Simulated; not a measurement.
**SiGe: density, localisation and related maps**

```xyz
8
Lattice="5.5409 0.0000 0.0000 0.0000 0.0000 -5.5409 0.0000 5.5409 0.0000" Properties=species:S:1:pos:R:3 pbc="T T T"
Si    2.7704    0.0000   -2.7704
Si    0.0000    2.7704   -2.7704
Si    0.0000    0.0000    0.0000
Si    2.7704    2.7704    0.0000
Ge    4.1556    1.3852   -4.1556
Ge    1.3852    4.1556   -4.1556
Ge    1.3852    1.3852   -1.3852
Ge    4.1556    4.1556   -1.3852
```

Space group F-43m; a structure from a database of computed crystals, not necessarily the ambient phase.

Level of theory: DFT PBEsol, scalar-relativistic, plane waves, PAW.

Core electrons are frozen (PAW), and the valence fields are smoothed inside the atomic spheres.

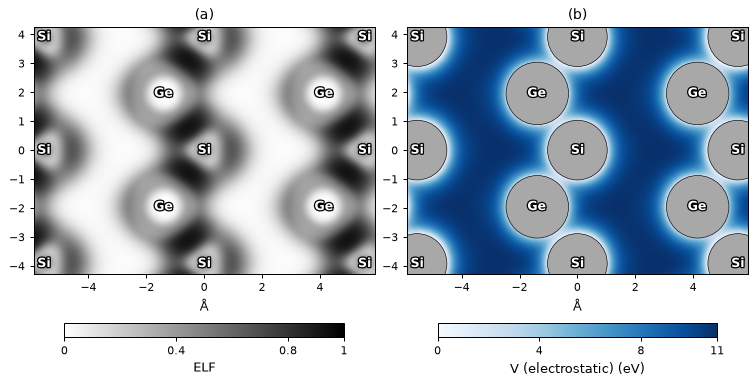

Figure 1. (a) electron localisation function; (b) electrostatic potential (local pseudopotential plus Hartree) felt by an electron on the (011) plane of the conventional cell. Grey discs cover the atomic cores in the potential map.

Q: What does the map show?

A: The section cuts through Si and Ge sites. Si–Ge (2.40 Å): the ELF peaks at about 0.90 between the atoms (localised, covalent bonding). Outside the cores the potential energy rises away from the atoms and is highest about 2.4 Å from the nearest atoms; its zero is arbitrary.

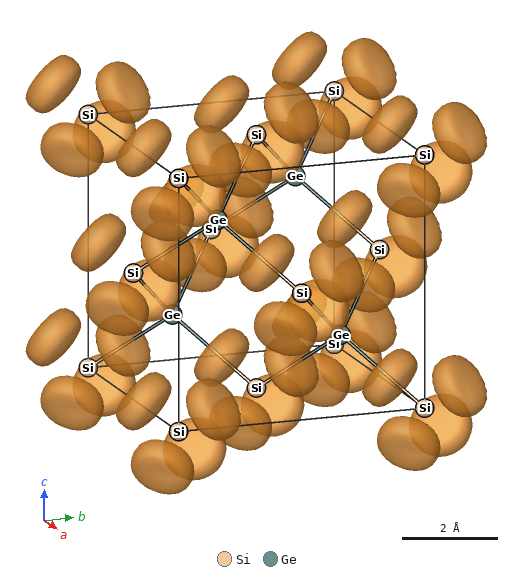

Figure 2. Isosurface of the electron localisation function at 0.75 (orange), seen slightly off an axis. Only the valence region is drawn (cores and ρ < 0.01 e/Å³ removed). Sticks mark near contacts.

Q: What do the ELF domains correspond to?

A: The ELF exceeds this value in 16 regions between bonded Ge–Si atoms (shared pairs), counted in one cell of 8 atoms. Any copies at cell faces, edges or corners count once.

Q: Does the calculation give a band gap?

A: It is gapped, with a Kohn–Sham gap of 0.46 eV on the k-point mesh, an upper bound to the gap of this method.

Run time: the PBEsol single point behind this (2 atoms in its input) took 8.3 s (wall time) on one thread (processor not recorded). The command was `dft run input.yaml --threads 1 --pin off --max-ram 3072MiB --backend cpu --events-out ev --progress --plain --runs-dir out`. The program was a development build.
